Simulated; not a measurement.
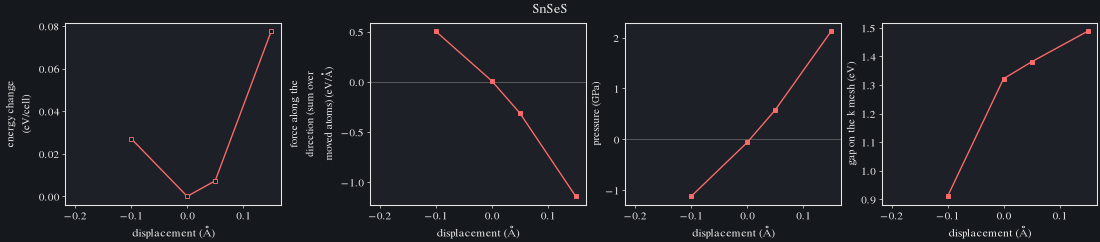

Plotted: energy change, force along the direction (sum over moved atoms), pressure and gap on the k mesh against displacement for SnSeS, space group P3m1 (No. 156).

Starting cell:
```
CELL_PARAMETERS angstrom
3.76020 0.00000 0.00000
-1.88010 3.25643 0.00000
0.00000 0.00000 6.36403
ATOMIC_POSITIONS crystal
Sn 0.33333 0.66667 0.00765
Se 0.00000 0.00000 0.75771
S 0.66667 0.33333 0.23464
```

Calculation: all atoms of one element of a crystal moved along a line, all else fixed, by plane-wave density functional theory with PAW datasets, free energies less that of the undisturbed cell, pressure positive in compression; scalar-relativistic. Level: r2SCAN, no spin polarisation.

| setting | value |
| --- | --- |
| wave cutoff | 500 eV |
| k mesh | 9×9×4 |
| occupations | Gaussian |
| smearing width | 0.05 eV |
| k shift | (0, 0, 0) (mesh steps) |
| start | as given |
| moved element | Se |
| direction | (−0.6986, −0.4033, 0.591) (Cartesian unit vector) |

The point at displacement −0.20 Å is left out of the plot. What does the calculation give there?

| displacement (Å) | energy change (eV/cell) | force along the direction (sum over moved atoms) (eV/Å) | pressure (GPa) | gap on the k mesh (eV) |
| --- | --- | --- | --- | --- |
| −0.20 | 0.0960 | 0.85 | −1.952 | 0.488 |

Note: odd k mesh can miss points on the zone edge; reference crystal is not relaxed.

Timing: 5 of the runs behind this (r2SCAN single point; inputs of 3 atoms) took 12 to 28 s of wall time each (median 27 s), on one thread (processor not recorded). Launch command: `dft run input.yaml --threads 1 --pin off --max-ram 1228MiB --backend cpu --events-out ev --progress --plain --runs-dir out`. The program was a development build.
